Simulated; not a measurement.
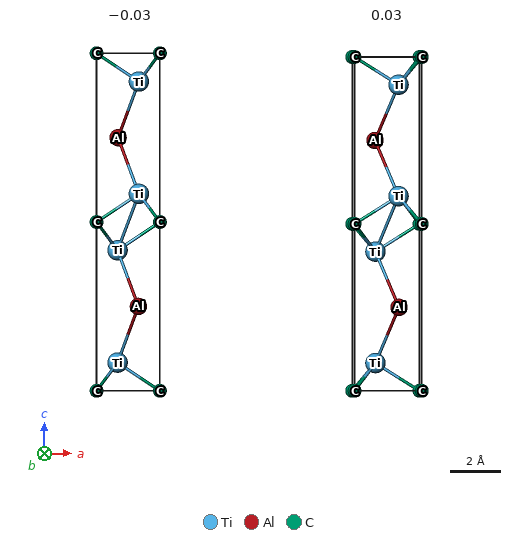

Crystalline Ti$_{2}$AlC (set up in P6_3/mmc), under uniaxial strain along a (b, c and atoms relaxed), with energies (extrapolated to zero smearing) counted from the relaxed crystal, which is the row at zero. The picture shows the first and the last member. The picture is a ball-and-stick view of the cell of the calculation, seen along the b axis.

Computed with an electronic-structure code: DFT PBEsol, scalar-relativistic, plane waves, PAW. Set-up: plane-wave cutoff 420 eV; k-point mesh 12 × 12 × 4; occupations gaussian; smearing width 0.1 eV; no spin polarisation; force threshold 0.008 eV/Å.

| strain | energy (meV/atom) | a (Å) | b (Å) | c (Å) |
| --- | --- | --- | --- | --- |
| −0.03 | 12.22 | 2.947 | 3.026 | 13.712 |
| −0.015 | ? | ? | ? | ? |
| 0.0 | 0.00 | 3.038 | 3.038 | 13.637 |
| 0.015 | 2.81 | 3.083 | 3.044 | 13.598 |
| 0.03 | 10.89 | 3.129 | 3.051 | 13.560 |

One row is withheld. What does the calculation give there?

A parabola through three neighbouring rows (−0.03, 0.0, 0.015) gives, with Lagrange weights, (0.3333)(12.22) + (1.0000)(0.00) + (−0.3333)(2.81) = 3.14 meV/atom. The calculation gives 2.97 meV/atom (a = 2.992 Å, b = 3.032 Å, c = 13.674 Å). The estimate is 0.17 meV/atom too high. From the first member to the last: Al–Al 2.947 → 3.129 Å, Ti–Ti 2.947 → 3.129 Å, Ti–Ti 2.900 → 2.843 Å.

The whole series:

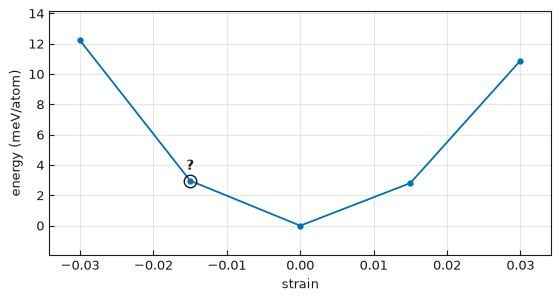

Wall times with 8 atoms in the input, where recorded: PBEsol single point, 3.4 s on 2 threads of Intel Xeon 6975P-C (Granite Rapids); PBEsol cell relaxation (4 runs), 4.7 to 6.6 min each on 2 threads of Intel Xeon at 2.5 GHz (Skylake/Cascade Lake). The times give a sense of scale, and aren't a controlled comparison. The hosts were shared with other jobs. The program was a development build.
